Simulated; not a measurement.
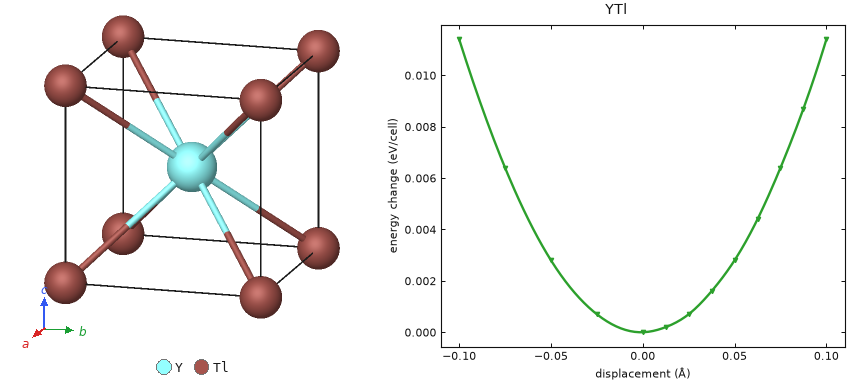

Plotted: energy change against displacement for YTl, space group Pm-3m (No. 221). The cell is drawn beside the plot.

Starting cell:
```xyz
2
Lattice="3.7510 0.0000 0.0000 0.0000 3.7510 0.0000 0.0000 0.0000 3.7510" Properties=species:S:1:pos:R:3 pbc="T T T"
Y     1.8755    1.8755    1.8755
Tl    0.0000    0.0000    0.0000
```

Calculation: all atoms of one element of a crystal moved along a line, all else fixed, by plane-wave density functional theory with PAW datasets, free energies less that of the undisturbed cell, pressure positive in compression; scalar-relativistic. Level: PBEsol, no spin polarisation.

```json
{"setting": "wave cutoff", "value": "420 eV"}
{"setting": "k mesh", "value": "12×12×12"}
{"setting": "occupations", "value": "Gaussian"}
{"setting": "smearing width", "value": "0.15 eV"}
{"setting": "k shift", "value": "(0, 0, 0) (mesh steps)"}
{"setting": "start", "value": "as given"}
{"setting": "moved element", "value": "Tl"}
{"setting": "direction", "value": "(-1, 0, 0) (Cartesian unit vector)"}
```

The points at displacement −0.075, −0.025, 0.05 and 0.1 follow from computed ones by symmetry.

From this curve and the settings, what does the calculation give for the force along the direction (sum over moved atoms) and pressure at the same points?

The force along the direction (sum over moved atoms) falls from 0.2297 eV/Å at displacement −0.1000 Å to −0.2297 eV/Å at 0.1000 Å, and changes sign near 0.000 Å. The pressure goes from −0.593 GPa at displacement −0.1000 Å to −0.593 GPa at 0.1000 Å, not monotonically, with a low of −0.720 GPa at 0.0000 Å.

```
displacement (Å)  force along the direction (sum over moved atoms) (eV/Å)  pressure (GPa)
         -0.1000                                                   0.2297          -0.593
         -0.0750                                                   0.1712          -0.649
         -0.0500                                                   0.1136          -0.688
         -0.0250                                                   0.0566          -0.712
          0.0000                                                   0.0000          -0.720
          0.0125                                                  -0.0283          -0.718
          0.0250                                                  -0.0566          -0.712
          0.0375                                                  -0.0851          -0.702
          0.0500                                                  -0.1136          -0.688
          0.0625                                                  -0.1423          -0.670
          0.0750                                                  -0.1712          -0.649
          0.0875                                                  -0.2003          -0.623
          0.1000                                                  -0.2297          -0.593
```

Keep in mind: reference crystal is not relaxed.

Time and hardware: 9 of the runs behind this (PBEsol single point; inputs of 2 atoms) took 4.1 to 17 s of wall time each (median 12 s), on one thread of Arm Neoverse V1 or Arm Neoverse V2. Launch command: `dft run input.yaml --threads 1 --pin off --max-ram 2560MiB --backend cpu --events-out ev --progress --plain --runs-dir out`. The hosts were shared, and the program was a development build.
